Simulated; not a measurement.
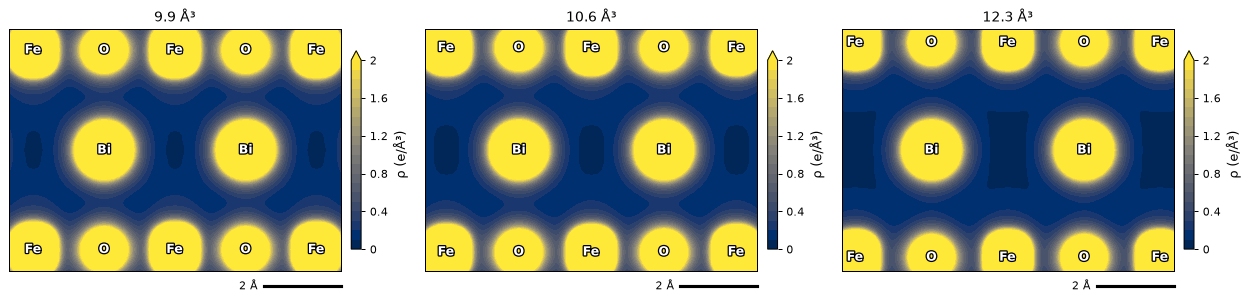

FeBiO$_{3}$. The valence charge density (pseudo) of cells scaled evenly to different volumes (given per atom above each panel), on the (011) plane of each (indices in the axes of the cell below), at one length scale and on one colour scale.

Computed without spin polarisation; Hubbard U of 5.3 eV on Fe d only.

Level of theory: DFT PBE+U, scalar-relativistic, plane waves, PAW.

The density is the valence pseudo-density of a PAW calculation; it isn't the true density close to the nuclei.

The largest cell:

```
Fe Bi O
1.0
     2.78471    1.60775    2.29756
    -2.78471    1.60775    2.29756
     0.00000   -3.21551    2.29756
Fe Bi O
1 1 3
Direct
  0.50000 0.50000 0.50000
  0.00000 0.00000 0.00000
  0.00000 0.50000 0.50000
  0.50000 0.00000 0.50000
  0.50000 0.50000 0.00000
```

| volume (Å³/atom) | Fe–O contact in the plane (Å) | ρ at its midpoint (e/Å³) | pressure (GPa) | 
| --- | --- | --- | --- |
| 9.88 | 1.834 | 0.772 | 29.2 | 
| 10.62 | 1.879 | 0.685 | 9.8 | 
| 11.36 | 1.922 | ? | ? | 
| 12.34 | 1.976 | 0.546 | −14.9 | 

What values belong in the row with question marks?

Answer. Over the known rows ln ρ falls by 2.42 per Å of Fe–O distance (a least-squares line), which gives 0.621 e/Å³ at 1.922 Å; the calculation gives 0.626 e/Å³. For the pressure, a straight line in volume between the neighbouring rows gives −0.8 GPa; the calculation gives −3.5, lower because pressure rises ever faster on compression.

Run times: 4 timed runs behind this (PBE+U single point; inputs of 5 atoms) took 36 to 53 s of wall time each, on one thread of Arm Neoverse V1. Launch command: `dft run input.yaml --threads 1 --pin off --max-ram 2560MiB --backend cpu --events-out ev --progress --plain --runs-dir out`. The hosts were shared, and the program was a development build.
